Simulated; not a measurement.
Single-point calculation of BaTiO₃ (part 3 of 3)

The same run, continued: BaTiO₃ (slab, 15 atoms in the cell); DFT PBE, scalar-relativistic, plane waves, PAW, no spin polarisation; cutoff 420 eV, 7×7×1 k-mesh, Gaussian smearing of 0.05 eV. The structure derives from an entry of the Crystallography Open Database. It belongs to a series of runs on one base structure; here: field: 0.6.

Geometry of the input (Å; fractional positions):
```
4.0598  0.0000  0.0000
0.0215  4.0597  0.0000
0.0000  0.0000  25.3173
O  0.5065  0.5065  0.2962
Ba 0.9897  0.9897  0.3006
O  0.5038  0.0144  0.3781
O  0.0144  0.5038  0.3781
Ti 0.4728  0.4728  0.3831
O  0.5012  0.5012  0.4566
Ba 0.9845  0.9845  0.4610
O  0.4985  0.0091  0.5385
O  0.0091  0.4985  0.5385
Ti 0.4675  0.4675  0.5434
O  0.4959  0.4959  0.6169
Ba 0.9792  0.9792  0.6213
O  0.4932  0.0038  0.6988
O  0.0038  0.4932  0.6988
Ti 0.4623  0.4623  0.7038
```

## Output, continued
```
  k-point 0: bands = ["-55.3327", "-54.2577", "-53.1387", "-31.6859", "-31.4932", "-31.4740", "-30.5681", "-30.5127", "-30.5077", "-29.4304", "-29.4269", "-29.3825", "-22.9531", "-22.2163", "-22.1534", "-15.0278", "-14.7526", "-14.3948", "-14.3312", "-13.9584", "-13.7848", "-13.2624", "-13.0314", "-11.4066", "-8.1279", "-8.1221", "-7.9583", "-7.5059", "-7.3170", "-7.3123", "-7.1964", "-7.1535", "-7.1455", "-1.6130", "-0.6953", "-0.6760", "-0.3903", "-0.3098", "-0.2797", "-0.1280", "0.0196", "0.1489", "0.2407", "0.5806", "0.5933", "0.6267", "0.6955", "0.7747", "0.9395", "1.0087", "1.0770", "1.2473", "1.3760", "1.4485", "1.6193", "1.8913", "2.0624", "2.8642", "3.3419", "3.3596", "3.4191", "3.6765", "3.9584", "4.2719", "4.7029", "4.8553", "5.1786", "5.1906", "5.6341", "5.7340", "6.1770", "6.3678", "6.4028", "6.5223", "6.6453"]
  k-point 1: bands = ["-55.3326", "-54.2576", "-53.1386", "-31.6856", "-31.4972", "-31.4767", "-30.5680", "-30.5186", "-30.5090", "-29.4363", "-29.4281", "-29.3827", "-22.9381", "-22.2034", "-22.1400", "-14.9787", "-14.7307", "-14.3813", "-14.3173", "-13.9514", "-13.7462", "-13.2739", "-13.0243", "-11.4564", "-8.1206", "-8.0935", "-7.9817", "-7.5151", "-7.2954", "-7.2826", "-7.2538", "-7.1350", "-7.1040", "-1.6446", "-1.0619", "-0.6958", "-0.5704", "-0.5054", "-0.3747", "-0.3409", "-0.0381", "0.1662", "0.2213", "0.3903", "0.4237", "0.5101", "0.6043", "0.7207", "0.7912", "0.9395", "1.0228", "1.2108", "1.3623", "1.3866", "1.6156", "1.7757", "2.0976", "2.8082", "3.2175", "3.2695", "3.4896", "3.8120", "4.0941", "4.3270", "4.8530", "5.0279", "5.1984", "5.2702", "5.8875", "5.9476", "6.2621", "6.4353", "6.4788", "6.7600", "6.8810"]
  k-point 2: bands = ["-55.3323", "-54.2573", "-53.1383", "-31.6849", "-31.5098", "-31.4793", "-30.5685", "-30.5345", "-30.5088", "-29.4533", "-29.4276", "-29.3827", "-22.9039", "-22.1744", "-22.1093", "-14.9342", "-14.6640", "-14.3344", "-14.2656", "-13.9227", "-13.6874", "-13.2706", "-12.9956", "-11.5622", "-8.1024", "-8.0344", "-8.0269", "-7.5225", "-7.3301", "-7.2648", "-7.2218", "-7.0881", "-7.0515", "-1.7932", "-1.6346", "-1.1785", "-1.0588", "-0.7829", "-0.5332", "-0.4618", "-0.2097", "-0.1397", "-0.0459", "0.1661", "0.2142", "0.2744", "0.3337", "0.6270", "0.7656", "0.7920", "0.9544", "1.1477", "1.1905", "1.3064", "1.5073", "1.7498", "1.9638", "2.7362", "2.9712", "3.1706", "3.5473", "4.1738", "4.3609", "4.6701", "5.2034", "5.3502", "5.5476", "5.5876", "6.2949", "6.3391", "6.4193", "6.6332", "6.8646", "6.9701", "7.4923"]
  k-point 15: bands = ["-55.3315", "-54.2564", "-53.1374", "-31.6830", "-31.5270", "-31.5076", "-30.5712", "-30.5504", "-30.5380", "-29.4656", "-29.4642", "-29.3827", "-22.8178", "-22.1016", "-22.0272", "-14.6190", "-14.2934", "-14.2838", "-13.9153", "-13.8900", "-13.4344", "-12.9898", "-12.9740", "-11.4867", "-8.5424", "-8.4851", "-8.3332", "-7.7703", "-7.7642", "-7.6955", "-7.4822", "-7.4047", "-7.3427", "-2.4040", "-1.9826", "-1.8895", "-1.5679", "-1.4221", "-1.3284", "-0.9173", "-0.8618", "-0.6132", "-0.5417", "-0.4689", "-0.4332", "-0.3712", "0.0498", "0.0608", "0.4589", "0.5586", "1.1817", "1.1962", "1.6887", "1.9185", "2.1425", "2.2160", "2.6413", "2.7931", "3.3595", "3.4770", "4.5307", "4.7493", "4.8019", "5.4431", "5.9347", "6.0280", "6.2001", "7.0048", "7.1469", "7.2008", "7.8675", "7.9934", "8.3277", "8.4219", "8.7111"]
```

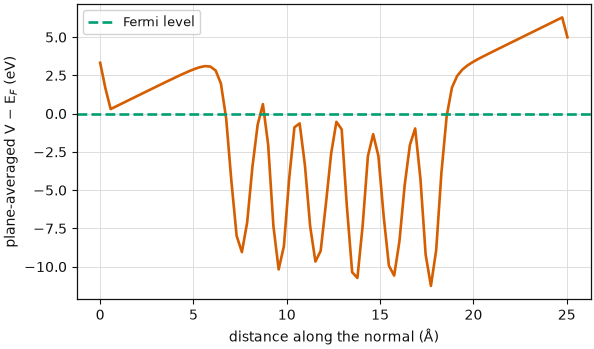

*Plane average of the electrostatic potential energy of an electron across the cell, from the Fermi level.*

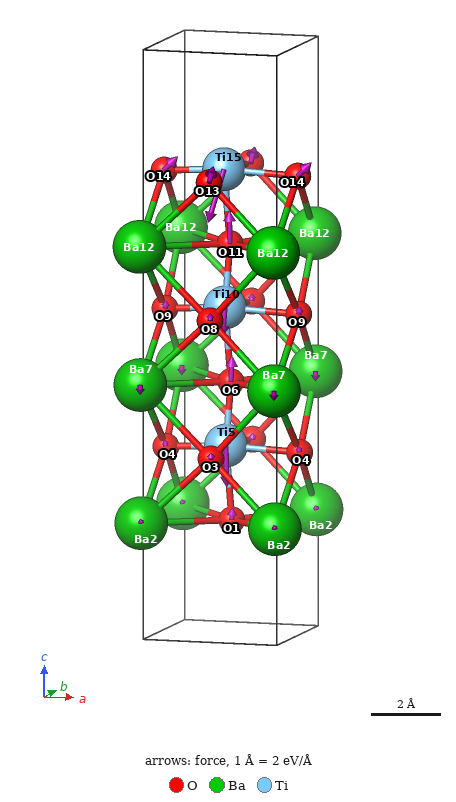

*Forces on the atoms as pink arrows (ball-and-stick view of the cell of the calculation, with the vacuum cut short, seen slightly off an axis; atoms are numbered from 1 in the order of the input); the smallest are left out.*

The largest act on Ti15 (3.26 eV/Å); Ti5 (2.48 eV/Å); O11 (1.97 eV/Å); Ti10 (1.74 eV/Å), among others. The geometry is not a stationary point of this energy.

## Summary

```tsv
quantity	value
outcome	converged
electrons treated	120
free energy	−30475.9233 eV
Fermi energy	3.475 eV
gap on the k-point mesh	none (metallic)
largest force (length of the vector)	3.264 eV/Å
wall time	1.7 min (CPU time 3.4 min)
peak memory	0.88 GiB
```

Hardware used: 2 threads of Arm Neoverse V1. The host was shared with other jobs. The program was a development build.
